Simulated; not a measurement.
System: BaTe.

The calculation's input:

```
crystal:
  lattice:
    - [0.0, 3.5333946272, 3.5333946272]
    - [3.5333946272, 0.0, 3.5333946272]
    - [3.5333946272, 3.5333946272, 0.0]
  atoms:
    - { symbol: Ba, position: [0.0, 0.0, 0.0] }
    - { symbol: Te, position: [0.5, 0.5, 0.5] }
kpoints:
  mp_grid: { grid: [6, 6, 6] }
  band_path:
    path:
      - [0.0, 0.0, 0.0]
      - [0.5, 0.0, 0.5]
      - [0.625, 0.25, 0.625]
      - [0.375, 0.375, 0.75]
      - [0.5, 0.5, 0.5]
      - [0.5, 0.25, 0.75]
      - [0.0, 0.5, 0.5]
    npoints: 1
hamiltonian:
  xc: r2scan
scf:
  occupations: { method: fixed }
  n_extra_bands: 4
output:
  forces: true
  stress: true
  eigenvalues: true
  write_density: true
  write_potential: true
  elf: true
  volumetric_format: npy
```

Command:

```sh
dft run input.yaml --threads 2 --pin off --max-ram 29491MiB --backend cpu --events-out ev --progress --plain --runs-dir out
```

Below, planes, directions and counts refer to the conventional cell (a = 7.07 Å, b = 7.07 Å, c = 7.07 Å, α = 90.00°, β = 90.00°, γ = 90.00°).

Space group Fm-3m; a cell that goes back to a database of computed crystals (as listed there, or changed since), not necessarily the ambient phase; started from the database structure prototype, which need not be the ambient phase.

The calculation used DFT, r2SCAN, plane waves, PAW.

What will maps of the valence pseudo-density and electron localisation function show?

Ba–Te (3.53 Å): the density is about 0.12 e/Å³ at the midpoint; the ELF peaks at about 0.75 in the valence shell of Te, 1.3 Å from its nucleus, and drops to about 0.10 between the two atoms (no localised pair shows between them).

Metal or insulator at this level of theory?

It is gapped, with a Kohn–Sham gap of 2.0 eV on the k-point mesh, an upper bound to the gap of this method.

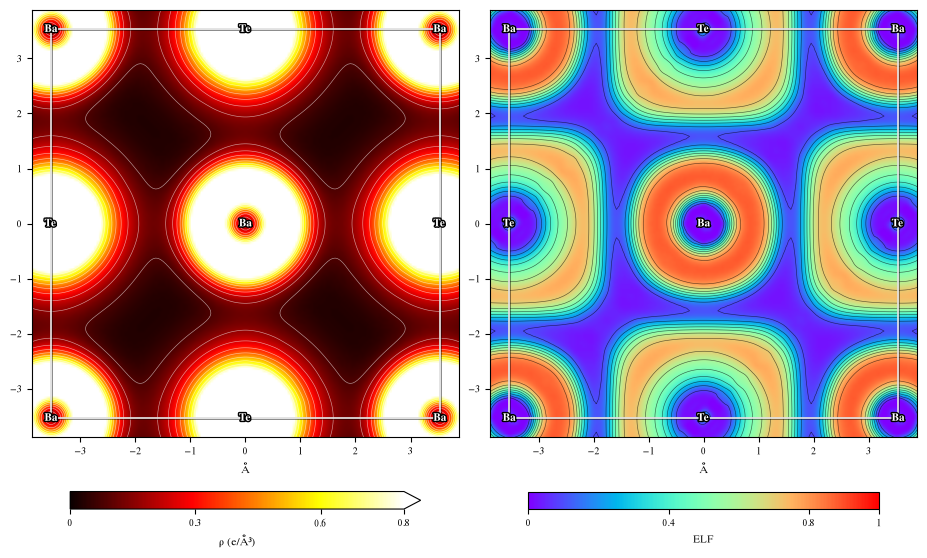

Computed valence pseudo-density and electron localisation function on the (010) plane of the conventional cell, in this order. 

The density is the valence pseudo-density of a PAW calculation; it isn't the true density close to the nuclei.

The r2SCAN single point behind this (2 atoms in its input) took 2.4 s on 2 threads of AMD EPYC 7R13 (Zen 3), with a peak memory of 0.77 GiB. The host was shared, and the program was a development build.
